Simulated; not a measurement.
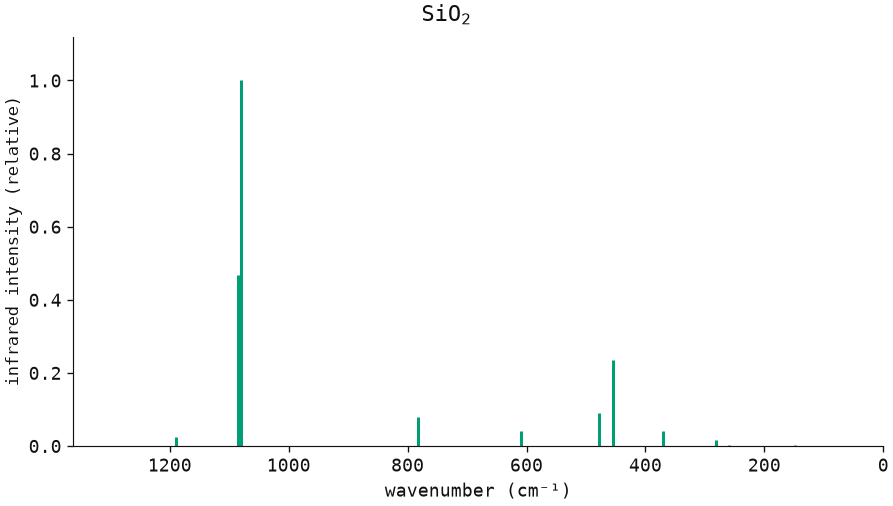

The plot gives the computed infrared spectrum of the zone-centre phonons for SiO₂, space group P4_32_12 (No. 96). The spectrum is scaled to its strongest line. These are zero-field (TO) frequencies; inactive modes don't show.

Structure:
```yaml
crystal:
  lattice:
    - [4.94328, 0.00000, 0.00000]
    - [0.00000, 4.94328, 0.00000]
    - [0.00000, 0.00000, 6.86839]
  atoms:
    - { symbol: Si, position: [0.80444, 0.80444, 0.50000] }
    - { symbol: Si, position: [0.69556, 0.30444, 0.25000] }
    - { symbol: Si, position: [0.19556, 0.19556, 0.00000] }
    - { symbol: Si, position: [0.30444, 0.69556, 0.75000] }
    - { symbol: O, position: [0.26272, 0.38655, 0.81661] }
    - { symbol: O, position: [0.11345, 0.76272, 0.56661] }
    - { symbol: O, position: [0.73728, 0.61345, 0.31661] }
    - { symbol: O, position: [0.88655, 0.23728, 0.06661] }
    - { symbol: O, position: [0.76272, 0.11345, 0.43339] }
    - { symbol: O, position: [0.61345, 0.73728, 0.68339] }
    - { symbol: O, position: [0.23728, 0.88655, 0.93339] }
    - { symbol: O, position: [0.38655, 0.26272, 0.18339] }
```

Computed with an electronic-structure code: infrared-active and silent optical phonons at the zone centre of an insulator with atoms at rest in the given cell, intensity summed over the level, zero macroscopic field, imaginary frequencies are negative; PAW. Level: LDA, no spin polarisation.

- wave cutoff: 420 eV
- k mesh: 6×6×4
- occupations: fixed
- pressure: 0 GPa

Which are the strongest infrared lines?

Answer. The strongest infrared line is at 1080.1 cm⁻¹, followed by 1085.8 (47 % of it), 453.8 (24 % of it) and 477.5 (9 % of it).

The computed values:

```json
{"frequency (cm⁻¹)": "46.1", "degeneracy": "1", "infrared ((D/Å)²/amu)": "0"}
{"frequency (cm⁻¹)": "116.3", "degeneracy": "1", "infrared ((D/Å)²/amu)": "0"}
{"frequency (cm⁻¹)": "149.2", "degeneracy": "2", "infrared ((D/Å)²/amu)": "0.311"}
{"frequency (cm⁻¹)": "227.1", "degeneracy": "1", "infrared ((D/Å)²/amu)": "0"}
{"frequency (cm⁻¹)": "259.2", "degeneracy": "2", "infrared ((D/Å)²/amu)": "0.208"}
{"frequency (cm⁻¹)": "270.8", "degeneracy": "1", "infrared ((D/Å)²/amu)": "0"}
{"frequency (cm⁻¹)": "280.9", "degeneracy": "1", "infrared ((D/Å)²/amu)": "1.9"}
{"frequency (cm⁻¹)": "347.9", "degeneracy": "1", "infrared ((D/Å)²/amu)": "0"}
{"frequency (cm⁻¹)": "365.4", "degeneracy": "1", "infrared ((D/Å)²/amu)": "0"}
{"frequency (cm⁻¹)": "371.3", "degeneracy": "2", "infrared ((D/Å)²/amu)": "4.71"}
{"frequency (cm⁻¹)": "414.4", "degeneracy": "1", "infrared ((D/Å)²/amu)": "0"}
{"frequency (cm⁻¹)": "429.9", "degeneracy": "1", "infrared ((D/Å)²/amu)": "0"}
{"frequency (cm⁻¹)": "453.8", "degeneracy": "2", "infrared ((D/Å)²/amu)": "27.2"}
{"frequency (cm⁻¹)": "477.5", "degeneracy": "1", "infrared ((D/Å)²/amu)": "10.4"}
{"frequency (cm⁻¹)": "609.6", "degeneracy": "2", "infrared ((D/Å)²/amu)": "4.63"}
{"frequency (cm⁻¹)": "782.0", "degeneracy": "1", "infrared ((D/Å)²/amu)": "0"}
{"frequency (cm⁻¹)": "782.1", "degeneracy": "1", "infrared ((D/Å)²/amu)": "0"}
{"frequency (cm⁻¹)": "782.6", "degeneracy": "1", "infrared ((D/Å)²/amu)": "9.12"}
{"frequency (cm⁻¹)": "791.3", "degeneracy": "2", "infrared ((D/Å)²/amu)": "0.06"}
{"frequency (cm⁻¹)": "1077.4", "degeneracy": "1", "infrared ((D/Å)²/amu)": "0"}
{"frequency (cm⁻¹)": "1080.1", "degeneracy": "2", "infrared ((D/Å)²/amu)": "115"}
{"frequency (cm⁻¹)": "1080.9", "degeneracy": "1", "infrared ((D/Å)²/amu)": "0"}
{"frequency (cm⁻¹)": "1085.8", "degeneracy": "1", "infrared ((D/Å)²/amu)": "53.7"}
{"frequency (cm⁻¹)": "1119.4", "degeneracy": "1", "infrared ((D/Å)²/amu)": "0"}
{"frequency (cm⁻¹)": "1189.5", "degeneracy": "2", "infrared ((D/Å)²/amu)": "2.89"}
```

Run time: the LDA phonon run behind this took 2.7 min of wall time on 4 threads of Intel Xeon Platinum 8259CL (Skylake/Cascade Lake), with a peak memory of 2.4 GiB. The command was `dft run input.yaml --threads 4 --pin off --max-ram 12288MiB --backend cpu --events-out ev --progress --plain --runs-dir out`. The host was shared, so the time is rough. The program was a development build.
